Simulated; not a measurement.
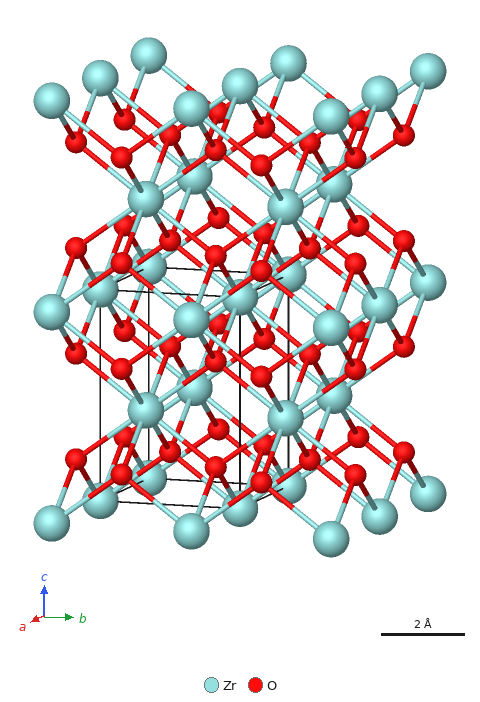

Fig. 1: The structure as given in the input (ball-and-stick view of the cell of the calculation, repeated 2 × 2 × 2, seen slightly off an axis). An atom can appear more than once, as a periodic image. Near neighbours in the periodic cell (some may lie outside the picture): Zr has 8 O at 2.20 Å; O has 4 Zr at 2.20 Å.

Geometry relaxation of ZrO₂ (part 1 of 2)

ZrO₂ (6 atoms in the cell), computed with DFT PBE, scalar-relativistic, plane waves, PAW, no spin polarisation.

The structure derives from a Materials Project entry. It belongs to a series of runs on one base structure; here: biaxial strain in the a-b plane, c and atoms relaxed: -1.5 %.

### The program's output
```
Engine: dft, x86_64-unknown-linux-gnu
Pseudopotentials: kind: paw
Pseudopotential: Zr, paw, valence charge 12, recommended cutoff 420 eV (normal), Zr.paw
Pseudopotential: O, paw, valence charge 6, recommended cutoff 420 eV (normal), O.paw
Functional definition: PBE
  parameter kappa = 0.804
  parameter beta = 0.06672455060314922
  exchange = pbe_x(kappa = kappa, mu = beta*pi^2/3)
  correlation = pbe_c(beta = beta)
Crystal: 6 atoms, lattice volume = 65.536 Å³
Basis set: ecut = 420 eV, 1261 PW (Γ), exchange–correlation on 48×48×72 points (8 copies of the dense FFT grid, shifted against one another)
Bands: 30, of which v1, the nominal top of the filled ones, is band 24 counted from 1 (23 counted from 0)
Symmetry: 32 space group operations
Space group: I4/mmm (ITA 139), of the structure as read, at distance tolerance 4.0e-5 Å
k-points: 40 of 216
Non-local potential: Zr, projectors of the file, l = 0: 3, l = 1: 2, l = 2: 2, l = 3: 2
Non-local potential: O, projectors of the file, l = 0: 2, l = 1: 2, l = 2: 1
PAW form: soft (Blöchl's): semilocal exchange-correlation on the pseudo side does not see the compensation charge
PAW one-centre angular grid: Zr, 590 points (default); XC on 64 Gauss nodes
PAW one-centre angular grid: O, 110 points (default); XC on 64 Gauss nodes
Initial density: superposition of atomic densities (neutral atoms: chi_scale 0, normalization atom), corrected by the library's trained network
Initial wavefunctions: pseudopotential atomic-orbital guess
Functional: x = pbe(κ = 0.804, μ = 0.2195149727645171), c = pbe(β = 0.06672455060314922)
SCF iter   1: F=—  HF=-10647.583851 eV  |F-HF|=—  |Δ(HF+E_count)|=         —  Δρ=2.27e-3  dr2=2.24e-3  ethr=1.77e-3  ⟨swp⟩=5.7  Hψ=4929  notcnv=0
preconditioner: auto → Resta (q_TF=auto, 2.590 Å⁻¹)  ε∞=4.3  [insulator: Δε(μ)=3.190 eV  Ē_g=16.657 eV  σ=0.020 eV  W_gap=1.00  n_scr=20 (ndim 8)  ℏωp=30.4 eV  f_vac=0.023  D(μ)=0.00/eV (n_scr^D=0)  ε∞_Penn≈4.3]
SCF iter   2: F=—  HF=-10647.583003 eV  |F-HF|=—  |Δ(HF+E_count)|=   8.48e-4  Δρ=8.93e-4  dr2=1.71e-4  ethr=4.66e-6  ⟨swp⟩=2.0  Hψ=2640  notcnv=0  defer=78
SCF iter   3: F=—  HF=-10647.583112 eV  |F-HF|=—  |Δ(HF+E_count)|=   1.09e-4  Δρ=4.66e-4  dr2=3.86e-5  ethr=3.57e-7  ⟨swp⟩=2.0  Hψ=1666  notcnv=0  defer=78
SCF iter   4: F=—  HF=-10647.583020 eV  |F-HF|=—  |Δ(HF+E_count)|=   9.19e-5  Δρ=1.44e-4  dr2=4.30e-6  ethr=8.05e-8  ⟨swp⟩=2.0  Hψ=1994  notcnv=0  defer=78
SCF iter   5: F=—  HF=-10647.583031 eV  |F-HF|=—  |Δ(HF+E_count)|=   1.12e-5  Δρ=1.95e-5  dr2=1.42e-7  ethr=8.96e-9  ⟨swp⟩=2.0  Hψ=2063  notcnv=0  defer=78
SCF iter   6: F=-10647.583031 eV  HF=-10647.583031 eV  |F-HF|=6.20e-9  |Δ(HF+E_count)|=   2.51e-7  Δρ=2.21e-6  dr2=4.25e-9  ethr=2.08e-10  ⟨swp⟩=11.2  Hψ=7681  notcnv=0
SCF 1 converged in 6 iterations: F = -10647.583031 eV  dr2 = 4.25e-9
  greatest PAW one-centre occupation: 0.995 electrons in one spin orbital (limit 2), on the Zr atom at site 1 (counted from 0), in its partial waves of l = 0
relax step   1: F+E_penalty+E_count = -10647.58303149 eV  Δ(F+E_penalty+E_count) = +0.000e0 eV  max|allowed force component| = 4.626e-18 eV/Å  Δτ_max = 0.0000 Å  P = +5.287 GPa  Ω = 65.536 Å³  fix = [a, b, gamma]  reactions: a +8.820, b +8.820 GPa  (6 SCF iters, dr2 threshold 1.00e-7 eV, accepted)
Crystal: 6 atoms, lattice volume = 65.168 Å³
Initial density: handed on by an earlier stage of this run
Initial wavefunctions: those handed on with the density
iter 1 solved again at ethr=1.32e-6 eV; its pass at ethr=3.10e-3 eV (dr2=6.34e-4 eV) is discarded
SCF iter   1: F=—  HF=-10647.585373 eV  |F-HF|=—  |Δ(HF+E_count)|=         —  Δρ=1.07e-3  dr2=5.37e-4  ethr=1.32e-6  ⟨swp⟩=2.1  Hψ=6088  notcnv=0
preconditioner: auto → Resta (q_TF=auto, 2.593 Å⁻¹)  ε∞=4.3  [insulator: Δε(μ)=3.234 eV  Ē_g=16.687 eV  σ=0.020 eV  W_gap=1.00  n_scr=20 (ndim 8)  ℏωp=30.5 eV  f_vac=0.023  D(μ)=0.00/eV (n_scr^D=0)  ε∞_Penn≈4.3]
SCF iter   2: F=—  HF=-10647.585083 eV  |F-HF|=—  |Δ(HF+E_count)|=   2.90e-4  Δρ=3.58e-4  dr2=6.66e-5  ethr=1.12e-6  ⟨swp⟩=2.0  Hψ=1807  notcnv=0
SCF iter   3: F=—  HF=-10647.585080 eV  |F-HF|=—  |Δ(HF+E_count)|=   2.81e-6  Δρ=1.92e-4  dr2=2.24e-5  ethr=1.39e-7  ⟨swp⟩=2.2  Hψ=1573  notcnv=0
SCF iter   4: F=—  HF=-10647.585084 eV  |F-HF|=—  |Δ(HF+E_count)|=   4.37e-6  Δρ=3.84e-5  dr2=1.04e-6  ethr=4.66e-8  ⟨swp⟩=2.8  Hψ=2363  notcnv=0
SCF iter   5: F=-10647.585086 eV  HF=-10647.585086 eV  |F-HF|=5.50e-8  |Δ(HF+E_count)|=   1.13e-6  Δρ=7.79e-6  dr2=3.11e-8  ethr=1.25e-9  ⟨swp⟩=9.3  Hψ=8191  notcnv=0
SCF 2 converged in 5 iterations: F = -10647.585086 eV  dr2 = 3.11e-8
relax step   2: F+E_penalty+E_count = -10647.58508567 eV  Δ(F+E_penalty+E_count) = -2.054e-3 eV  max|allowed force component| = 2.458e-18 eV/Å  Δτ_max = 0.0000 Å  P = +6.793 GPa  Ω = 65.168 Å³  energy of the carried Pulay correction = +1.580e-3 eV  fix = [a, b, gamma]  reactions: a +9.499, b +9.499 GPa  (5 SCF iters, dr2 threshold 6.00e-7 eV, accepted)
Crystal: 6 atoms, lattice volume = 65.329 Å³
iter 1 solved again at ethr=2.63e-7 eV; its pass at ethr=3.10e-3 eV (dr2=1.26e-4 eV) is discarded
SCF iter   1: F=—  HF=-10647.585279 eV  |F-HF|=—  |Δ(HF+E_count)|=         —  Δρ=4.70e-4  dr2=1.03e-4  ethr=2.63e-7  ⟨swp⟩=2.7  Hψ=6051  notcnv=0
preconditioner: auto → Resta (q_TF=auto, 2.592 Å⁻¹)  ε∞=4.3  [insulator: Δε(μ)=3.193 eV  Ē_g=16.664 eV  σ=0.020 eV  W_gap=1.00  n_scr=20 (ndim 8)  ℏωp=30.5 eV  f_vac=0.024  D(μ)=0.00/eV (n_scr^D=0)  ε∞_Penn≈4.3]
SCF iter   2: F=—  HF=-10647.585082 eV  |F-HF|=—  |Δ(HF+E_count)|=   1.98e-4  Δρ=1.57e-4  dr2=1.25e-5  ethr=2.15e-7  ⟨swp⟩=2.0  Hψ=1813  notcnv=0
SCF iter   3: F=—  HF=-10647.585081 eV  |F-HF|=—  |Δ(HF+E_count)|=   5.18e-7  Δρ=8.42e-5  dr2=4.19e-6  ethr=2.60e-8  ⟨swp⟩=2.2  Hψ=1573  notcnv=0
SCF iter   4: F=-10647.585082 eV  HF=-10647.585082 eV  |F-HF|=1.79e-7  |Δ(HF+E_count)|=   7.56e-7  Δρ=1.65e-5  dr2=1.87e-7  ethr=1.25e-9  ⟨swp⟩=6.2  Hψ=8138  notcnv=0
SCF 3 converged in 4 iterations: F = -10647.585082 eV  dr2 = 1.87e-7
relax step   3: F+E_penalty+E_count = -10647.58508202 eV  Δ(F+E_penalty+E_count) = +3.652e-6 eV  max|allowed force component| = 6.939e-18 eV/Å  Δτ_max = 0.0000 Å  P = +6.129 GPa  Ω = 65.329 Å³  energy of the carried Pulay correction = +8.891e-4 eV  fix = [a, b, gamma]  reactions: a +9.198, b +9.198 GPa  (4 SCF iters, dr2 threshold 6.00e-7 eV, accepted)
Initial wavefunctions: pseudopotential atomic-orbital guess (no wavefunctions were taken with the density)
iter 1 solved again at ethr=3.64e-9 eV; its pass at ethr=3.10e-3 eV (dr2=1.75e-6 eV) is discarded
SCF iter   1: F=—  HF=-10647.584340 eV  |F-HF|=—  |Δ(HF+E_count)|=         —  Δρ=3.79e-5  dr2=2.84e-7  ethr=3.64e-9  ⟨swp⟩=3.8  Hψ=8789  notcnv=0
preconditioner: auto → Resta (q_TF=auto, 2.592 Å⁻¹)  ε∞=4.3  [insulator: Δε(μ)=3.196 eV  Ē_g=16.666 eV  σ=0.020 eV  W_gap=1.00  n_scr=20 (ndim 8)  ℏωp=30.5 eV  f_vac=0.024  D(μ)=0.00/eV (n_scr^D=0)  ε∞_Penn≈4.3]
SCF iter   2: F=—  HF=-10647.584163 eV  |F-HF|=—  |Δ(HF+E_count)|=   1.77e-4  Δρ=1.98e-5  dr2=1.09e-7  ethr=5.91e-10  ⟨swp⟩=2.0  Hψ=1961  notcnv=0
SCF iter   3: F=—  HF=-10647.584163 eV  |F-HF|=—  |Δ(HF+E_count)|=   1.68e-7  Δρ=5.69e-6  dr2=2.29e-8  ethr=2.26e-10  ⟨swp⟩=2.0  Hψ=1576  notcnv=0
SCF iter   4: F=—  HF=-10647.584163 eV  |F-HF|=—  |Δ(HF+E_count)|=   1.54e-8  Δρ=2.35e-6  dr2=2.63e-9  ethr=4.77e-11  ⟨swp⟩=2.0  Hψ=1814  notcnv=0
SCF iter   5: F=—  HF=-10647.584163 eV  |F-HF|=—  |Δ(HF+E_count)|=   3.61e-9  Δρ=8.44e-7  dr2=3.94e-10  ethr=5.49e-12  ⟨swp⟩=2.0  Hψ=1806  notcnv=0
SCF iter   6: F=—  HF=-10647.584163 eV  |F-HF|=—  |Δ(HF+E_count)|=  9.46e-11  Δρ=1.79e-7  dr2=1.34e-11  ethr=1.00e-12  ⟨swp⟩=2.0  Hψ=1657  notcnv=0
SCF iter   7: F=-10647.584163 eV  HF=-10647.584163 eV  |F-HF|=3.64e-12  |Δ(HF+E_count)|=  1.09e-11  Δρ=1.60e-8  dr2=1.44e-13  ethr=1.00e-12  ⟨swp⟩=5.2  Hψ=4689  notcnv=0
SCF 4 converged in 7 iterations: F = -10647.584163 eV  dr2 = 1.44e-13
relax step   4: F+E_penalty+E_count = -10647.58416298 eV  Δ(F+E_penalty+E_count) = +9.190e-4 eV  max|allowed force component| = 6.939e-18 eV/Å  Δτ_max = 0.0000 Å  P = +6.106 GPa  Ω = 65.329 Å³  fix = [a, b, gamma]  reactions: a +9.185, b +9.185 GPa  stress off target by 5.22e-2 GPa on what of the cell is left free  SCF on the basis re-selected at this cell (its energy is not comparable with the rows above)  (7 SCF iters)
basis re-selected at this cell: Δ(F+E_penalty+E_count) = +9.190e-4 eV, ΔP = -0.023 GPa vs the last step (what re-selecting the basis moved, of the pressure what is left beyond the Pulay correction that the steps carried, after the strain that the cell walked since its last selection, with what the two solves' SCF thresholds leave and, on support functions, any second-order correction that the steps lacked; it is no measure of the basis error at this ecutwfc). This SCF's stress stands 5.22e-2 GPa from its target on what of the cell is left free (relax.cell.stress_tol is 1.50e-2 GPa) and its largest allowed force component is 6.94e-18 eV/Å (relax.f_tol is 8.00e-3 eV/Å): not within both, so this SCF does not close the relaxation
Crystal: 6 atoms, lattice volume = 65.323 Å³
iter 1 solved again at ethr=4.58e-10 eV; its pass at ethr=3.10e-3 eV (dr2=2.20e-7 eV) is discarded
SCF iter   1: F=—  HF=-10647.584367 eV  |F-HF|=—  |Δ(HF+E_count)|=         —  Δρ=1.93e-5  dr2=1.83e-7  ethr=4.58e-10  ⟨swp⟩=2.8  Hψ=5919  notcnv=0
preconditioner: auto → Resta (q_TF=auto, 2.592 Å⁻¹)  ε∞=4.3  [insulator: Δε(μ)=3.197 eV  Ē_g=16.667 eV  σ=0.020 eV  W_gap=1.00  n_scr=20 (ndim 8)  ℏωp=30.5 eV  f_vac=0.023  D(μ)=0.00/eV (n_scr^D=0)  ε∞_Penn≈4.3]
SCF iter   2: F=—  HF=-10647.584190 eV  |F-HF|=—  |Δ(HF+E_count)|=   1.77e-4  Δρ=6.89e-6  dr2=2.69e-8  ethr=3.82e-10  ⟨swp⟩=2.0  Hψ=2031  notcnv=0
SCF iter   3: F=—  HF=-10647.584190 eV  |F-HF|=—  |Δ(HF+E_count)|=   2.85e-9  Δρ=3.38e-6  dr2=7.02e-9  ethr=1.42e-11  ⟨swp⟩=6.9  Hψ=6195  notcnv=0
SCF iter   4: F=-10647.584190 eV  HF=-10647.584190 eV  |F-HF|=1.69e-10  |Δ(HF+E_count)|=   1.54e-9  Δρ=9.94e-7  dr2=7.90e-10  ethr=1.42e-11  ⟨swp⟩=6.7  Hψ=5904  notcnv=0
SCF 5 converged in 4 iterations: F = -10647.584190 eV  dr2 = 7.90e-10
relax step   5: F+E_penalty+E_count = -10647.58418999 eV  Δ(F+E_penalty+E_count) = -2.702e-5 eV  max|allowed force component| = 3.469e-18 eV/Å  Δτ_max = 0.0000 Å  P = +6.130 GPa  Ω = 65.323 Å³  energy of the carried Pulay correction = +2.602e-5 eV  fix = [a, b, gamma]  reactions: a +9.195, b +9.195 GPa  (4 SCF iters, dr2 threshold 6.82e-9 eV, accepted)
iter 1 solved again at ethr=2.75e-9 eV; its pass at ethr=3.10e-3 eV (dr2=1.32e-6 eV) is discarded
SCF iter   1: F=—  HF=-10647.584305 eV  |F-HF|=—  |Δ(HF+E_count)|=         —  Δρ=4.69e-6  dr2=6.37e-9  ethr=2.75e-9  ⟨swp⟩=4.0  Hψ=8923  notcnv=0
SCF iter   2: F=—  HF=-10647.584128 eV  |F-HF|=—  |Δ(HF+E_count)|=   1.77e-4  Δρ=2.67e-6  dr2=3.12e-9  ethr=1.33e-11  ⟨swp⟩=3.1  Hψ=2366  notcnv=0
SCF iter   3: F=—  HF=-10647.584128 eV  |F-HF|=—  |Δ(HF+E_count)|=  2.55e-10  Δρ=1.22e-6  dr2=4.54e-10  ethr=6.49e-12  ⟨swp⟩=2.0  Hψ=1566  notcnv=0
SCF iter   4: F=—  HF=-10647.584128 eV  |F-HF|=—  |Δ(HF+E_count)|=  5.53e-10  Δρ=3.60e-7  dr2=8.03e-11  ethr=1.00e-12  ⟨swp⟩=2.0  Hψ=1795  notcnv=0
SCF iter   5: F=—  HF=-10647.584128 eV  |F-HF|=—  |Δ(HF+E_count)|=  5.46e-11  Δρ=1.51e-7  dr2=1.12e-11  ethr=1.00e-12  ⟨swp⟩=1.4  Hψ=1222  notcnv=0
SCF iter   6: F=-10647.584128 eV  HF=-10647.584128 eV  |F-HF|=5.46e-12  |Δ(HF+E_count)|=  1.27e-11  Δρ=8.43e-8  dr2=3.21e-12  ethr=1.00e-12  ⟨swp⟩=5.0  Hψ=4451  notcnv=0
SCF 6 converged in 6 iterations: F = -10647.584128 eV  dr2 = 3.21e-12
relax step   6: F+E_penalty+E_count = -10647.58412829 eV  Δ(F+E_penalty+E_count) = +6.170e-5 eV  max|allowed force component| = 4.120e-18 eV/Å  Δτ_max = 0.0000 Å  P = +6.130 GPa  Ω = 65.323 Å³  fix = [a, b, gamma]  reactions: a +9.195, b +9.195 GPa  stress off target by 1.35e-3 GPa on what of the cell is left free  SCF on the basis re-selected at this cell (its energy is not comparable with the rows above)  (6 SCF iters)
```

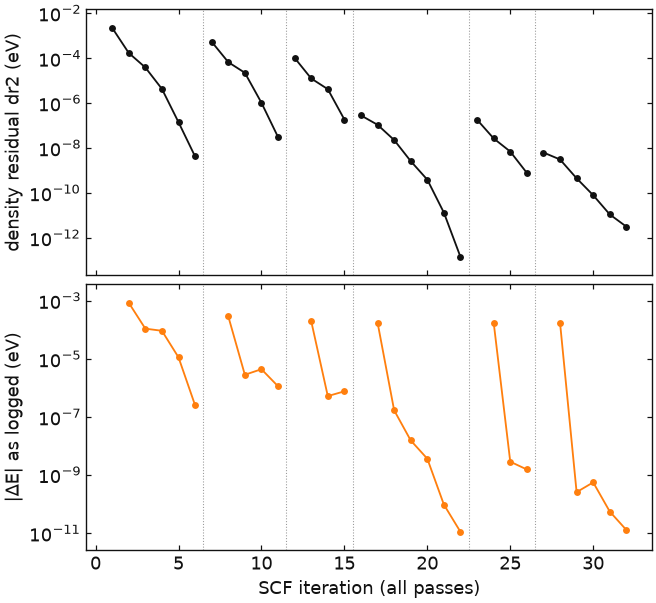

Fig. 2: Convergence of the self-consistent field: density residual dr2 and size of the energy change against the SCF iteration. The dotted lines part the SCF passes of the relaxation: geometry steps, rejected trials and re-solves on a re-selected basis. The 6 passes take 4 to 7 iterations each, 32 in all.

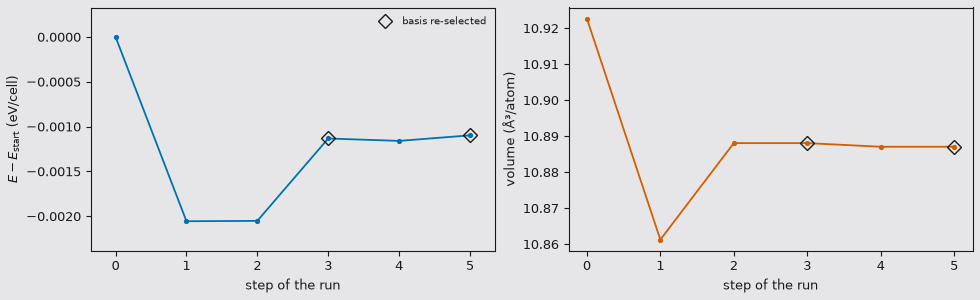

Fig. 3: Progress of the relaxation, step by step (the first geometry is step 0 here and step 1 in the log). No atom moves by more than 0.005 Å relative to the cell. The volume changes by −0.3 %, with a = b stay at 3.563 Å, c 5.162 → 5.145 Å (−0.3 %). The space group, which depends on the tolerance, stays I4/mmm (No. 139). After 3 geometry steps the energy has fallen by 1.2 meV per cell of the calculation. All forces vanish by symmetry, so only the cell relaxes. Pressure: 5.29 GPa at the start and 6.13 GPa at the end. The energy change given includes the shifts at the re-selections in mid-walk, which come without any move. A last SCF at the same geometry on a re-selected plane-wave basis shifts the energy by +0.1 meV per cell of the calculation. (Atoms are counted from 1 in the order of the input.)

The PBE cell relaxation behind this (6 atoms in its input) needed 19 s on one thread of Intel Xeon Platinum 8488C (Sapphire Rapids), with a peak memory of 0.44 GiB. Command: `dft run input.yaml --threads 1 --pin off --max-ram 2560MiB --backend cpu --events-out ev --progress --plain --runs-dir out`. The host was shared, and the program was a development build.
